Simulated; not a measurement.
# KCl: what the fields show

Input

```
crystal:
  lattice:
    - [0.0, -3.1897839381, -3.1897839381]
    - [-3.1897839381, 0.0, -3.1897839381]
    - [3.1897839381, 3.1897839381, -6.3795678762]
  atoms:
    - { symbol: K, position: [-0.0225466871, 0.037480901, -0.0029348584] }
    - { symbol: K, position: [0.5401558378, 0.4566493821, 0.4970651416] }
    - { symbol: Cl, position: [0.7402893109, 0.7532368964, 0.7532368964] }
    - { symbol: Cl, position: [0.2402893109, 0.2532368964, 0.2532368964] }
basis:
  ecutwfc: 420
kpoints:
  mp_grid: { grid: [6, 6, 6] }
hamiltonian:
  xc: pbe
  pseudopotentials: { kind: paw }
scf:
  occupations: { method: gaussian, width: 0.05 }
output:
  forces: true
  stress: true
  eigenvalues: true
  write_density: true
  write_potential: true
  elf: true
  volumetric_format: npy
```

Launched as:

```sh
dft run input.yaml --threads 1 --pin off --max-ram 2048MiB --backend cpu --events-out ev --progress --plain --runs-dir out
```

Below, planes, directions and counts refer to the conventional cell (a = 4.51 Å, b = 4.51 Å, c = 7.81 Å, α = 73.22°, β = 73.22°, γ = 60.00°).

Space group P1.

The calculation used DFT PBE, scalar-relativistic, plane waves, PAW.

The density is the valence pseudo-density of a PAW calculation; it isn't the true density close to the nuclei.

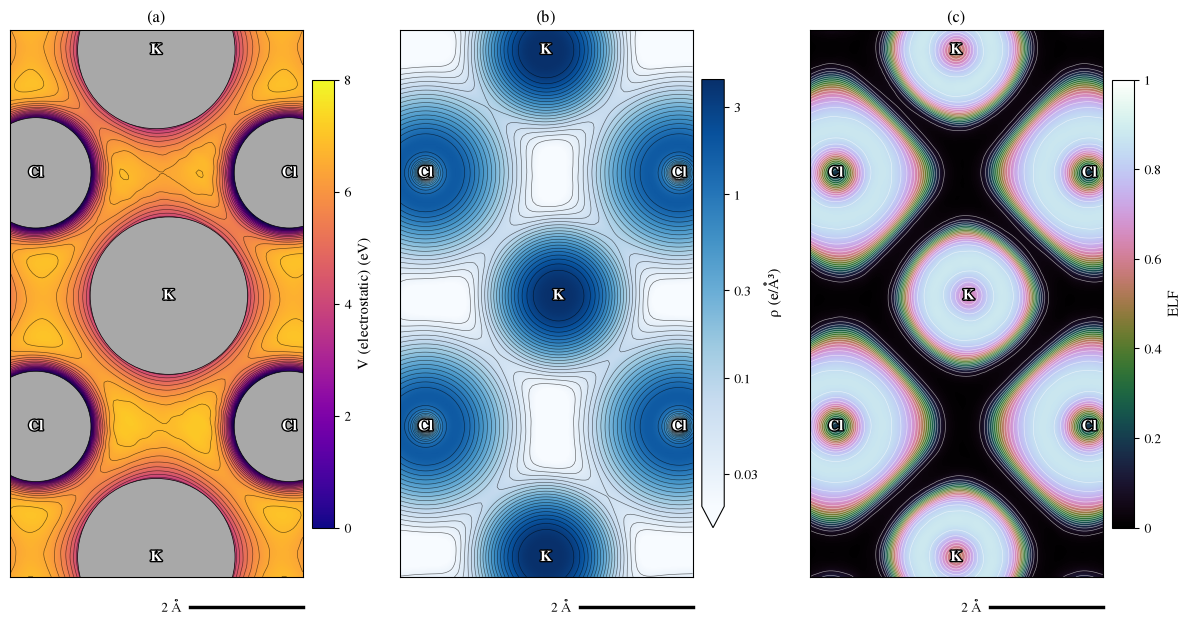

Figure 1. (a) electrostatic potential energy of an electron; (b) valence electron density; (c) ELF on the (011̄) plane of the conventional cell. Grey discs cover the atomic cores in the potential map.

Q: Describe what can be read from this map.

A:
- The section cuts through K and Cl sites.
- K–Cl (3.06 Å): the density is about 0.11 e/Å³ at the midpoint; the ELF peaks at about 0.85 in the valence shell of Cl, 0.8 Å from its nucleus, and drops to about 0.05 between the two atoms (a largely ionic contact).
- K–Cl (3.16 Å): ρ at the midpoint is about 0.09 e/Å³; the ELF peaks at about 0.85 in the valence shell of Cl, 0.8 Å from its nucleus, and drops to about 0.05 between the two atoms (a closed-shell, largely ionic contact).
- K–Cl (3.22 Å): ρ at the midpoint is about 0.08 e/Å³; the ELF is about 0.05 at the midpoint (a closed-shell, largely ionic contact).
- K–Cl (3.32 Å): ρ at the midpoint is about 0.06 e/Å³; the ELF is about 0.05 at the midpoint: an ionic contact with no shared pair.
- Between the atoms the lowest density in this plane is 0.01 e/Å³.
- The features right at K lie inside the PAW spheres, where the map follows smoothed inner orbitals and isn't to be read closely.
- Outside the cores the potential energy rises away from the atoms and is highest about 1.7 Å from the nearest atoms; its zero is arbitrary.

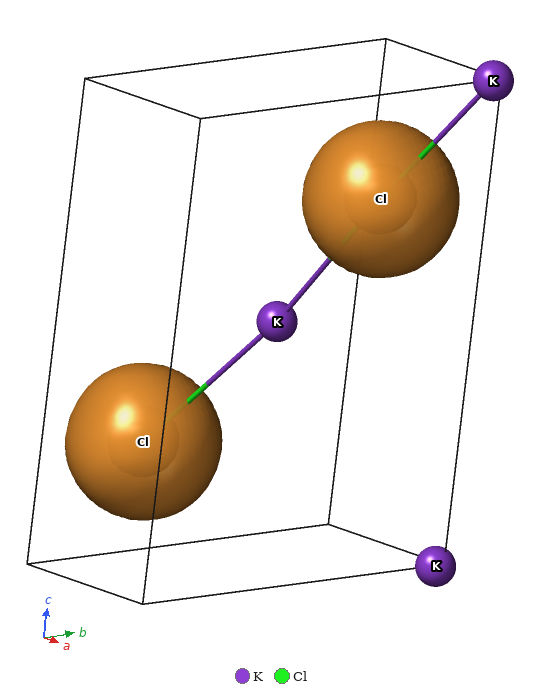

Figure 2. Isosurface of the electron localisation function at 0.8 (orange), seen slightly off an axis. Core shells and regions of very low density are left out. Sticks mark near contacts.

Q: Describe the localisation domains.

A: The ELF exceeds this value in two regions wrapped around Cl (the valence shell of each), counted in one cell of 4 atoms. Any copies at cell faces, edges or corners count once. Profiles from the grid: K–Cl (3.01 Å): the ELF peaks at about 0.85 in the valence shell of Cl, 0.8 Å from its nucleus, and drops to about 0.05 between the two atoms: an ionic contact with no shared pair.

Q: Does the calculation give a band gap?

A: It is gapped, with a Kohn–Sham gap of 5.1 eV at the computed k-points (the band edges may lie off the mesh, which would make the gap smaller).

Time and hardware: the PBE single point behind this (4 atoms in its input) took 59 s of wall time on one thread of Arm Neoverse N1, with a peak memory of 0.47 GiB. The host was shared, so the time is rough. The program was a development build.
